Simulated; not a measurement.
Single-point calculation of Hf2S (part 1 of 2)

The run: single-point calculation of Hf2S (slab, 12 atoms in the cell). Method and program: DFT PBEsol, scalar-relativistic, plane waves, PAW, no spin polarisation.

The structure derives from a Materials Project entry. It belongs to a series of runs on one base structure; here: k mesh: [12, 12, 3]. Figures and captions count atoms from 1; the log counts them from 0 in places.

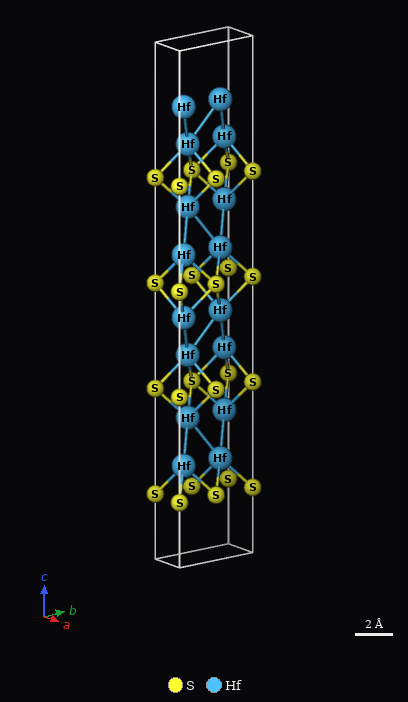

Fig. 1: The input geometry (ball-and-stick view of the 1 × 2 repeat of the cell, with the vacuum cut short, seen slightly off an axis). An atom can appear more than once, as a periodic image.

### Input
```yaml
crystal:
  lattice:
    - [3.346531024, 0.0, 0.0]
    - [-1.673265512, 2.8981808813, 0.0]
    - [0.0, 0.0, 36.594960563]
  atoms:
    - { symbol: S, position: [0.0, 0.0, 0.2049462517] }
    - { symbol: Hf, position: [0.6666666667, 0.3333333333, 0.2523164662] }
    - { symbol: Hf, position: [0.3333333333, 0.6666666667, 0.316945465] }
    - { symbol: S, position: [0.0, 0.0, 0.3643156795] }
    - { symbol: Hf, position: [0.3333333333, 0.6666666667, 0.411685894] }
    - { symbol: Hf, position: [0.6666666667, 0.3333333333, 0.4763148928] }
    - { symbol: S, position: [0.0, 0.0, 0.5236851072] }
    - { symbol: Hf, position: [0.6666666667, 0.3333333333, 0.5710553217] }
    - { symbol: Hf, position: [0.3333333333, 0.6666666667, 0.6356843205] }
    - { symbol: S, position: [0.0, 0.0, 0.683054535] }
    - { symbol: Hf, position: [0.3333333333, 0.6666666667, 0.7304247495] }
    - { symbol: Hf, position: [0.6666666667, 0.3333333333, 0.7950537483] }
basis:
  ecutwfc: 420
kpoints:
  mp_grid: { grid: [12, 12, 3] }
hamiltonian:
  xc: pbesol
scf:
  occupations: { method: gaussian, width: 0.1 }
output:
  forces: true
  stress: true
  eigenvalues: true
efield:
  axis: 3
  dipole_correction: true
  ramp_width: 0.04
```

Hardware: 1 thread of Intel Xeon @ 2.70GHz, 189 GiB of memory available, shared host.

Launched with:
```bash
dft run input.yaml --threads 1 --pin off --max-ram 2560MiB --backend cpu --events-out ev --progress --plain --runs-dir out
```

### What the program printed
```
Engine: dft, x86_64-unknown-linux-gnu
Pseudopotentials: kind: paw
Pseudopotential: S, paw, valence charge 6, recommended cutoff 420 eV (normal), S.paw
Pseudopotential: Hf, paw, valence charge 26, recommended cutoff 420 eV (normal), Hf.paw
Functional definition: PBEsol
  exchange = pbesol_x
  correlation = pbesol_c
Crystal: 12 atoms, lattice volume = 354.929 Å³
Basis set: ecut = 420 eV, 7011 PW (Γ), exchange–correlation on 48×48×500 points (8 copies of the dense FFT grid, shifted against one another)
Bands: 140, of which v1, the nominal top of the filled ones, is band 116 counted from 1 (115 counted from 0)
Symmetry: 6 space group operations
Space group: P3m1 (ITA 156), of the structure as read, at distance tolerance 7.1e-5 Å
k-points: 50 of 432 (time reversal used)
Non-local potential: S, projectors of the file, l = 0: 2, l = 1: 2, l = 2: 2
Non-local potential: Hf, projectors of the file, l = 0: 3, l = 1: 2, l = 2: 2, l = 3: 3
PAW form: soft (Blöchl's): semilocal exchange-correlation on the pseudo side does not see the compensation charge
PAW frozen core: S, regenerated for the run's functional, and the local potential with it (the file was generated under x = pbe(κ = 0.804, μ = 0.2195149727645171), c = pbe(β = 0.06672455060314922))
PAW frozen core: Hf, regenerated for the run's functional, and the local potential with it (the file was generated under x = pbe(κ = 0.804, μ = 0.2195149727645171), c = pbe(β = 0.06672455060314922))
PAW one-centre angular grid: S, 110 points (default); XC on 64 Gauss nodes
PAW one-centre angular grid: Hf, 590 points (default); XC on 64 Gauss nodes
Initial density: superposition of atomic densities (neutral atoms: chi_scale 0, normalization atom), corrected by the library's trained network
Initial wavefunctions: pseudopotential atomic-orbital guess
Functional: x = pbesol(κ = 0.804, μ = 0.12345679012345678), c = pbesol(β = 0.046)
SCF iter   1: F=—  HF=-128334.292711 eV  |F-HF|=—  |Δ(HF+E_count)|=         —  Δρ=5.75e-3  dr2=1.20e0  ethr=1.77e-3  p=0.133 e·Å  D=6.79e-2 V/Å  ΔV_dip=-2.49 eV  dr2_dipole=6.51e-1  V_vac-E_F(+/−)=4.03/6.51 eV  ⟨swp⟩=6.7  Hψ=24551  notcnv=0  defer=189
efield: sawtooth ramp at fractional position 0.9800 (placed from the atoms, in the widest stretch of the axis that holds none; the zero of the levels goes with the place), width 0.0400; the density the first Hamiltonian is built on has a dipole p = 0.133 e·Å; the dipole correction subtracts the counter field D = 6.79e-2 V/Å, which shifts the + side's vacuum level by -2.49 eV against the − side's; the planar-averaged density in the ramp window peaks in size at 7.0e-5 e/Å³
preconditioner: auto → LDOS  [metal: Δε(μ)=0.021 eV  Ē_g=16.831 eV  σ=0.100 eV  W_gap=0.12  n_scr=118 (ndim 8)  ℏωp=29.0 eV  f_vac=0.330  D(μ)=8.64/eV (n_scr^D=24)  β→1.0]
SCF iter   2: F=—  HF=-128334.253540 eV  |F-HF|=—  |Δ(HF+E_count)|=   3.92e-2  Δρ=2.33e-3  dr2=2.21e-1  ethr=5.18e-4  p=0.117 e·Å  D=5.96e-2 V/Å  ΔV_dip=-2.18 eV  dr2_dipole=4.27e-2  V_vac-E_F(+/−)=4.26/6.44 eV  ⟨swp⟩=2.0  Hψ=11566  notcnv=0  defer=796
SCF iter   3: F=—  HF=-128334.245372 eV  |F-HF|=—  |Δ(HF+E_count)|=   8.17e-3  Δρ=1.31e-3  dr2=3.05e-2  ethr=9.54e-5  p=0.114 e·Å  D=5.80e-2 V/Å  ΔV_dip=-2.12 eV  dr2_dipole=1.53e-3  V_vac-E_F(+/−)=4.28/6.40 eV  ⟨swp⟩=2.0  Hψ=8908  notcnv=0  defer=796
SCF iter   4: F=—  HF=-128334.242880 eV  |F-HF|=—  |Δ(HF+E_count)|=   2.49e-3  Δρ=5.28e-4  dr2=6.48e-3  ethr=1.32e-5  p=0.111 e·Å  D=5.65e-2 V/Å  ΔV_dip=-2.07 eV  dr2_dipole=1.18e-4  V_vac-E_F(+/−)=4.30/6.37 eV  ⟨swp⟩=2.1  Hψ=9239  notcnv=0  defer=796
SCF iter   5: F=—  HF=-128334.242599 eV  |F-HF|=—  |Δ(HF+E_count)|=   2.80e-4  Δρ=2.57e-4  dr2=2.50e-3  ethr=2.79e-6  p=0.109 e·Å  D=5.54e-2 V/Å  ΔV_dip=-2.03 eV  dr2_dipole=3.88e-4  V_vac-E_F(+/−)=4.32/6.35 eV  ⟨swp⟩=2.0  Hψ=9349  notcnv=0  defer=796
SCF iter   6: F=—  HF=-128334.242511 eV  |F-HF|=—  |Δ(HF+E_count)|=   8.80e-5  Δρ=1.35e-4  dr2=3.56e-4  ethr=1.08e-6  p=0.108 e·Å  D=5.49e-2 V/Å  ΔV_dip=-2.01 eV  dr2_dipole=3.34e-5  V_vac-E_F(+/−)=4.34/6.34 eV  ⟨swp⟩=2.0  Hψ=10166  notcnv=0  defer=782
SCF iter   7: F=—  HF=-128334.242473 eV  |F-HF|=—  |Δ(HF+E_count)|=   3.82e-5  Δρ=2.81e-5  dr2=2.37e-5  ethr=1.53e-7  p=0.107 e·Å  D=5.45e-2 V/Å  ΔV_dip=-1.99 eV  dr2_dipole=3.23e-6  V_vac-E_F(+/−)=4.34/6.34 eV  ⟨swp⟩=2.5  Hψ=10441  notcnv=0  defer=765
SCF iter   8: F=—  HF=-128334.242005 eV  |F-HF|=—  |Δ(HF+E_count)|=   4.68e-4  Δρ=1.27e-5  dr2=1.16e-6  ethr=1.02e-8  p=0.107 e·Å  D=5.44e-2 V/Å  ΔV_dip=-1.99 eV  dr2_dipole=7.49e-9  V_vac-E_F(+/−)=4.35/6.34 eV  ⟨swp⟩=2.0  Hψ=10456  notcnv=0  defer=513
SCF iter   9: F=—  HF=-128334.242006 eV  |F-HF|=—  |Δ(HF+E_count)|=   6.25e-7  Δρ=5.62e-6  dr2=3.61e-7  ethr=5.00e-10  p=0.107 e·Å  D=5.44e-2 V/Å  ΔV_dip=-1.99 eV  dr2_dipole=1.76e-7  V_vac-E_F(+/−)=4.35/6.34 eV  ⟨swp⟩=2.2  Hψ=11334  notcnv=0  defer=513
SCF iter  10: F=-128334.242006 eV  HF=-128334.242006 eV  |F-HF|=4.47e-8  |Δ(HF+E_count)|=   1.11e-7  Δρ=2.12e-6  dr2=6.48e-8  ethr=4.31e-11  p=0.107 e·Å  D=5.43e-2 V/Å  ΔV_dip=-1.99 eV  dr2_dipole=2.75e-8  V_vac-E_F(+/−)=4.35/6.34 eV  ⟨swp⟩=12.8  Hψ=40050  notcnv=0
SCF 1 converged in 10 iterations: F = -128334.242006 eV  dr2 = 6.48e-8
  greatest PAW one-centre occupation: 0.998 electrons in one spin orbital (limit 2), on the Hf atom at site 11 (counted from 0), in its partial waves of l = 3
```

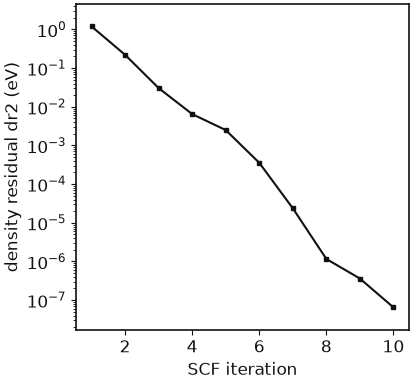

Fig. 2: Convergence of the self-consistent field: density residual dr2 against the SCF iteration. The residual falls at every step.

```
SCF converged after 10 iterations
Free energy (F): -128334.242006 eV
Harris-Foulkes:  -128334.242006 eV  (|F-HF|=4.47e-8)
Internal energy: -128334.194858 eV  (E = F + TS)
E sigma→0 (E₀):  -128334.218432 eV
Entropy (-TS):   -0.047148 eV (-3.929 meV/atom)
Fermi energy:    9.881309 eV
Dipole field:    D = 0.054509 V/Å  (p = 0.106916 e·Å, saw-weighted, corrected)
Work function:   Φ+ = 4.3454 eV   Φ− = 6.3402 eV
Levels:          The Fermi level and band energies are counted from a zero that moves with the ramp; work functions are not
--- Per-component energies (eV) ---
  E_band       = -1766.000155
  E_kinetic    = 3823.251553
  E_local      = -456889.670225  (includes V_loc(G=0)·N_el)
  E_nonlocal   = -9796.505411
  E_hartree    = 226121.886486
  E_xc         = -2768.681074
  E_vxc        = -2480.686813  (∫ρ·V_xc dr)
  E_paw        = -56792.377677  (= ΣΔE_a)
  E_vpaw       = 11340.931340  (= ΣTr[D̂ρ^β])
  E_aug_tail   = -0.000004  (compensation charges beyond the density's cutoff)
  E_efield     = 0.002914  (sawtooth field / dipole correction)
  E_vefield    = -7.140340  (∫n·V_field dr)
  E_ewald      = 167957.642050
  E_core_change = 10.256530  (= ΣΔE_core)
  E_smearing   = -0.047148  (= −TS)
  E_closure    = 0.000000  (closes the sum)
  Σ components = -128334.242006   (vs F -128334.242006, Δ=0.00e0)
--- Forces (eV/Å), atoms counted from 1 ---
  atom   1  S     -0.00000000     0.00000000     2.11815171
  atom   2  Hf     0.00000000    -0.00000000    -2.59939491
  atom   3  Hf     0.00000000     0.00000000     0.42959968
  atom   4  S      0.00000000    -0.00000000     0.10015836
  atom   5  Hf     0.00000000     0.00000000    -0.03931594
  atom   6  Hf    -0.00000000    -0.00000000    -0.05522180
  atom   7  S     -0.00000000     0.00000000     0.00815010
  atom   8  Hf     0.00000000    -0.00000000     0.09626858
  atom   9  Hf     0.00000000     0.00000000    -0.17574635
  atom  10  S      0.00000000    -0.00000000    -0.12980349
  atom  11  Hf    -0.00000000     0.00000000     0.67680814
  atom  12  Hf     0.00000000    -0.00000000    -0.42976216
  max |Σ_I F_I| component: 1.08e-4 eV/Å
--- Stress (GPa, compression-positive) ---
       -0.995008       0.000000       0.000000
        0.000000      -0.995008      -0.000000
        0.000000      -0.000000      -1.321573
  P = ⅓ Tr σ = -1.1039 GPa (-11.039 kbar)
--- Band table (eV; the first three rows and the last of 50) ---
```

Run time: the PBEsol single point behind this (12 atoms in its input) took 5.5 min on one thread of Intel Xeon at 2.7 GHz. The machine was shared with other jobs. The program was a development build.
